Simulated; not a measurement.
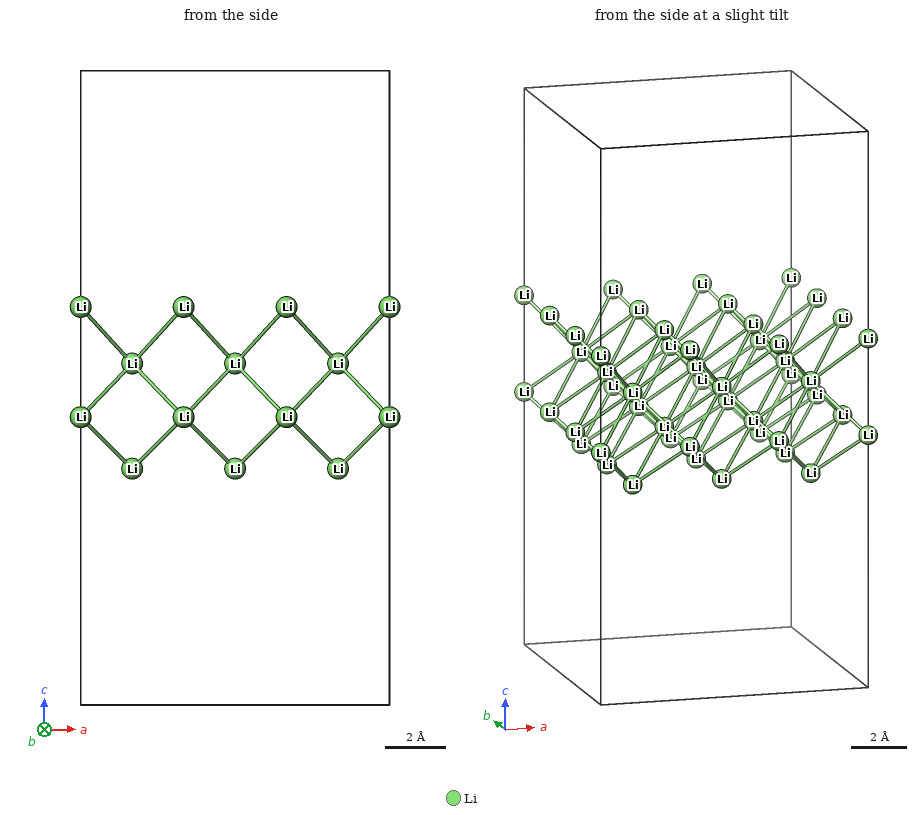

A ball-and-stick picture of a periodic slab, seen from the side and from the side at a slight tilt. The surface normal points up in side views; the box is the simulation cell.

The cell holds 36 Li. The slab was cut from bulk Li (Im-3m).

### Read the thickness off the scale bar.

About 5 Å from the lowest to the highest atom, with about 16 Å of vacuum to the next image.

### State the number of planes and their content from above.

Four planes: Li / Li / Li / Li.

### Which lattice plane is parallel to the surface?

(1 0 0).

The numbers come from an electronic-structure code, DFT PBE, scalar-relativistic, plane waves, PAW, using plane waves up to 420 eV, k-points on a 2×2×1 grid, Gaussian smearing of 0.1 eV, no spin polarisation.

### State the work functions.

3.13 eV at the top and 3.16 eV at the bottom.

The starting point was a structure based on an entry of the Crystallography Open Database, from which, or from its relaxed cell, a slab was cut. The atoms were relaxed in a fixed cell with the program, DFT PBE, scalar-relativistic, plane waves, PAW, but for 18 held in place.

Run time: a run of the PBE relaxation behind this (36 atoms in its input) took 58 s of wall time on 4 threads of Arm Neoverse V1, with a peak memory of 3.5 GiB. Launch command: `dft run input.yaml --threads 4 --pin off --max-ram 10240MiB --backend cpu --events-out ev --progress --plain --runs-dir out`. The host was shared, and the program was a development build.
